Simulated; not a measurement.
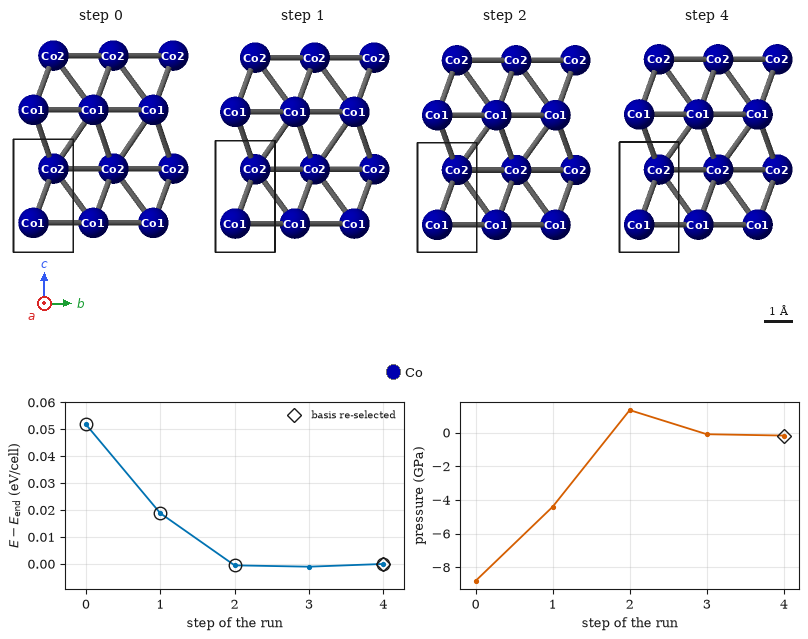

Frames of a relaxation of solid Co (set up in P-3m1) (coarse preliminary run), marked on the history of the run. Style: ball-and-stick. Shown: the cell of the calculation, repeated 1 × 3 × 2 with one cell outlined, along the a axis.

All numbers below come from DFT PBEsol, scalar-relativistic, plane waves, PAW. Settings: plane-wave cutoff 420 eV; k-point mesh 12 × 12 × 6; occupations gaussian; smearing width 0.1 eV; collinear spin; cell and atoms relaxed; force threshold 0.05 eV/Å; at most 80 steps.

> What happens along the run?

Over 3 accepted moves (4 points after the start) the energy falls by 51.9 meV per cell of the calculation. Largest force component: 0.43 eV/Å at the start, 0.0011 eV/Å at the end. The pressure goes from −8.81 to −0.17 GPa. The SCF was repeated once at an unchanged geometry on a basis and grid sized afresh for the cell, which shifted the energy by 1.0 meV per cell of the calculation at most. The largest moves relative to the cell, 0.039 Å, are those of Co1 and Co2. Co1 goes along −c. The volume changes by −4.8 %, with a = b 2.487 → 2.457 Å (−1.2 %), c 4.063 → 3.963 Å (−2.5 %). Some distances before and after: Co1–Co2 2.554 → 2.437 Å, Co1–Co1 2.487 → 2.457 Å, Co1–Co2 (another image) 2.423 → 2.437 Å. The space group (tolerance 0.01 Å) goes from P-3m1 (No. 164) to P6_3/mmc (No. 194). Energy changes below include the shifts from bases selected anew. From step 0 to 1: volume −2.5 %, energy −33.0 meV per cell of the calculation. From step 1 to 2: Co atoms move most (0.03 Å), volume −3.0 %, energy −19.4 meV per cell of the calculation. From step 2 to 4: volume +0.6 %, energy +0.5 meV per cell of the calculation.

```tsv
step	E − E(0), meV/atom	largest force component, eV/Å	pressure, GPa	volume, Å³/atom	note
0	0.00	0.4339	-8.81	10.886	
1	-16.50	0.3616	-4.40	10.619	
2	-26.20	0.0115	1.34	10.297	
3	-26.45	0.0011	-0.09	10.362	
4	-25.94	0.0011	-0.17	10.362	same geometry, new basis
```

Run time: a run of the PBEsol cell relaxation behind this (2 atoms in its input) took 2.2 min on one thread of Intel Xeon at 2.5 GHz (Skylake/Cascade Lake), with a peak memory of 0.4 GiB. Launch command: `dft run input.yaml --threads 1 --pin off --max-ram 2560MiB --backend cpu --events-out ev --progress --plain --runs-dir out`. The host was shared, and the program was a development build.
